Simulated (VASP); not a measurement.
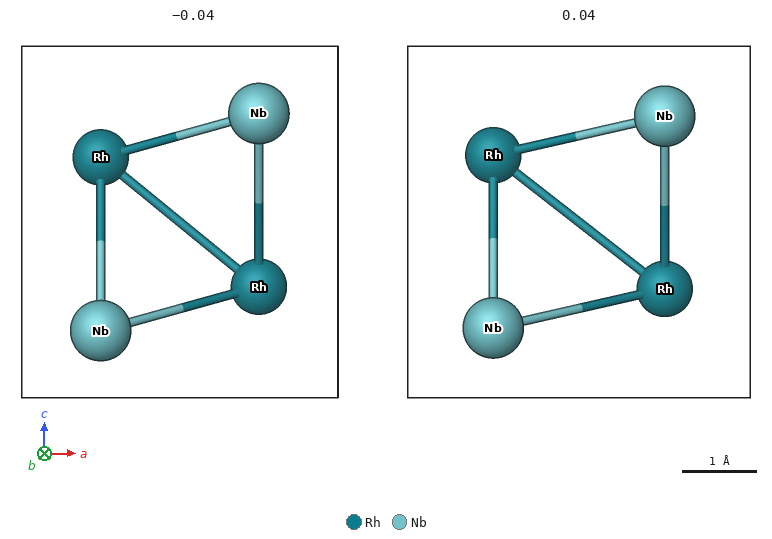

A crystal of NbRh (set up in Pmma), held at several strains, with the atoms relaxed (per unit of the tabulated number the cell is strained by 1.0 along a). The picture shows the first and the last member. Style: ball-and-stick. Shown: the cell of the calculation, along the b axis.

Computed with VASP 6.6.1: PBE, VASP PAW PBE potentials, recommended. Set-up: plane-wave cutoff 520 eV; k-point mesh 5 × 7 × 5; occupations fermi-dirac; smearing width 0.05 eV; no spin polarisation.

| strain | energy (meV/atom) |
| --- | --- |
| −0.04 | 73.36 |
| −0.02 | 28.94 |
| −0.01 | ? |
| 0.0 | 0.00 |
| 0.01 | −9.17 |
| 0.02 | −15.02 |
| 0.04 | −17.50 |

One row is withheld. What does the calculation give there?

Answer. A parabola through three neighbouring rows (−0.02, 0.0, 0.01) gives, with Lagrange weights, (0.3333)(28.94) + (1.0000)(0.00) + (−0.3333)(−9.17) = 12.70 meV/atom. The calculation gives 12.65 meV/atom. The estimate is 0.05 meV/atom too high. The lowest tabulated energy lies at 0.04, so the unstrained cell isn't a minimum along this strain at this level. From the first member to the last: Nb–Nb 2.839 → 3.025 Å, Rh–Rh 2.796 → 2.974 Å, Nb–Rh 2.651 → 2.786 Å.

The whole series:

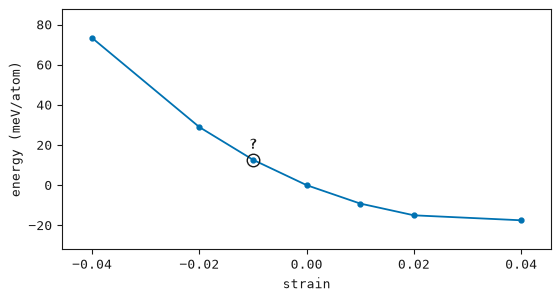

Run times: 7 timed runs behind this (PBE relaxation; inputs of 4 atoms) took 1.8 to 2.9 min of wall time each (median 2.2 min), on one MPI rank of Intel Xeon 6975P-C (Granite Rapids). Launch command: `mpirun -np 1 vasp_std > vasp.out`. The hosts were shared, so the times are rough.
